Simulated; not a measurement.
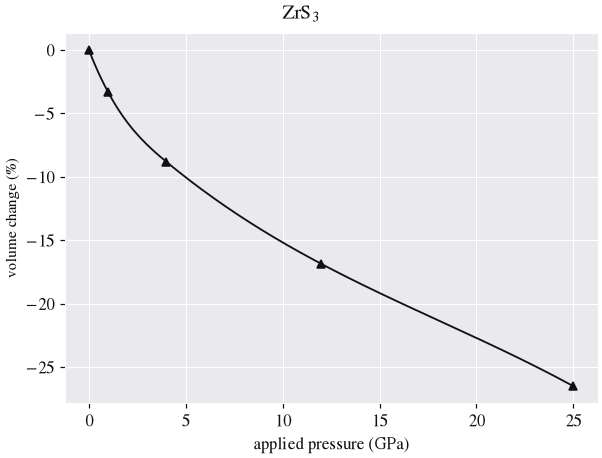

Plotted: volume change against applied pressure for ZrS₃, space group P2_1/m (No. 11).

Structure:
```xyz
8
Lattice="5.0801 0.0000 0.0120 0.0000 3.6016 0.0000 -1.1444 0.0000 9.0181" Properties=species:S:1:pos:R:3 pbc="T T T"
Zr    0.6945    2.7012    5.8877
Zr    3.2412    0.9004    3.1424
S     4.2832    2.7012    1.5906
S    -0.3475    0.9004    7.4395
S     0.6987    0.9004    4.0204
S     3.2370    2.7012    5.0097
S     1.7320    0.9004    7.4426
S     2.2037    2.7012    1.5875
```

Calculation: volume, enthalpy and cell of a crystal along a series of hydrostatic pressures at zero temperature, keeping its symmetry; changes are against the given cell; the k mesh follows the cell and the gap; plane waves with PAW datasets, Γ-centred k mesh. Level: PBEsol, no spin polarisation.

wave cutoff 420 eV; occupations Gaussian; k mesh at zero pressure 6×8×4; smearing width at zero pressure 0.02 eV.

From this curve and the settings, what does the calculation give for the change of a, change of b and change of c at the same points?

The change of a falls from 0.00 % at applied pressure 0 GPa to −9.37 % at 25 GPa. The change of b falls from 0.00 % at applied pressure 0 GPa to −6.59 % at 25 GPa. The change of c falls from 0.00 % at applied pressure 0 GPa to −12.96 % at 25 GPa.

| applied pressure (GPa) | change of a (%) | change of b (%) | change of c (%) |
| --- | --- | --- | --- |
| 0 | 0.00 | 0.00 | 0.00 |
| 1 | −0.62 | −0.37 | −2.39 |
| 4 | −2.16 | −1.31 | −5.58 |
| 12 | −5.09 | −3.37 | −9.32 |
| 25 | −9.37 | −6.59 | −12.96 |

Caveats: a crossing between the sampled k points may be missed; narrow smearing for a metal.

Time and hardware: 5 timed runs behind this (inputs of 8 atoms) took 85 s to 6.1 min of wall time each (median 1.8 min), on 2 threads of Arm Neoverse V1. For example: PBEsol cell relaxation, 1.8 min. Launch command: `dft run input.yaml --threads 2 --pin off --max-ram 5120MiB --backend cpu --events-out ev --progress --plain --runs-dir out`. The hosts were shared, so the times are rough. The program was a development build.
